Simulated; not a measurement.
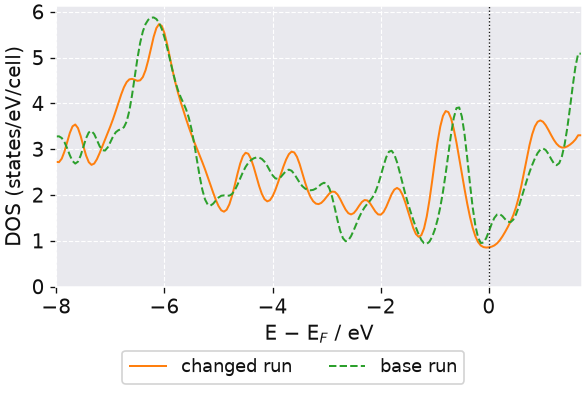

Densities of states of two runs on TaN, space group P6/mmm (No. 191), 6 atoms in the cell, each from its own Fermi level, built from the levels of each run's k mesh with Gaussians 0.4 eV wide, which blur the band edges.

Base run: DFT with LDA, PAW plane waves, no spin polarisation, 4×4×6 k mesh, 420 eV cutoff.

The second run changes scf.lower_state_search from the default to off and kpoints.mp_grid.grid from [4, 4, 6] to [5, 5, 8].

### What do the changes do to the electronic structure?

Both runs have no gap on their mesh. The finer mesh has more levels, so its curve is smoother. The free energy falls by 7.5 meV an atom.

On the base run: Spin-orbit coupling is left out, which matters for Ta.

Time and hardware: of two timed runs behind this, the shorter took 2.7 s of wall time and the longer 3.5 s, on one thread of Intel Xeon Platinum 8259CL (Skylake/Cascade Lake). Shared hosts; development build.
